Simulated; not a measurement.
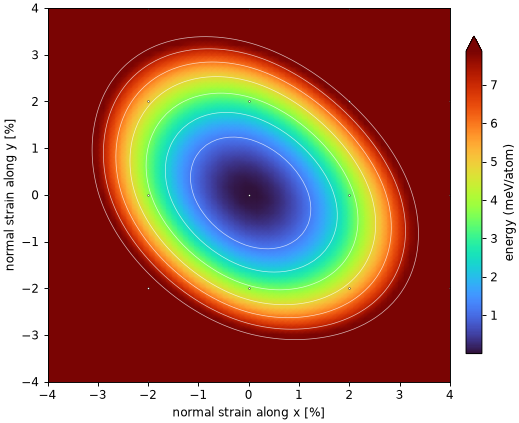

ZnS (P6_3mc, No. 186; 8 atoms in the cell). The energy is mapped over two homogeneous strains (x along [1 0 0], y along [1 2 0], z along [0 0 1] of the conventional cell). The first coordinate is: normal strain along x; the second: normal strain along y. Nothing is relaxed (fractional coordinates fixed). The grid has 5 × 5 points. Points are written as (first, second). Energies: meV/atom, counted from the lowest grid point. Level of theory: DFT PBE, scalar-relativistic, plane waves, PAW. Settings: cutoff 520 eV, k-mesh 9×9×2 in the order of the run's cell vectors, gaussian smearing 0.05 eV, no spin polarisation.

In the figure: a smooth colour map with a few white contour lines, dots at the grid points, one colour for all values above the top of the scale. Between grid points the surface is interpolated.

Q: Where is the minimum, and how stiff is the crystal against these two strains (in GPa)?

A: The interpolated minimum is at 0.0 % and 0.0 %. Divided by the cell volume of 161.3 Å³, the second derivatives of the energy there are about 140 GPa along the first strain and 140 GPa along the second, with a cross term of about 40 GPa (clamped ions). Round the minimum the valley is somewhat tilted: raising normal strain along x shifts the best value of normal strain along y downwards (coupling k₁₂/√(k₁₁k₂₂) about 0.3).

Timing: the run behind this (8 atoms in its input) took 7 min of wall time on 2 threads of Arm Neoverse V2. Command: `dft run input.yaml --threads 2 --pin off --max-ram 4096MiB --backend cpu --events-out ev --progress --plain --runs-dir out`. The host was shared with other jobs. The program was a development build.
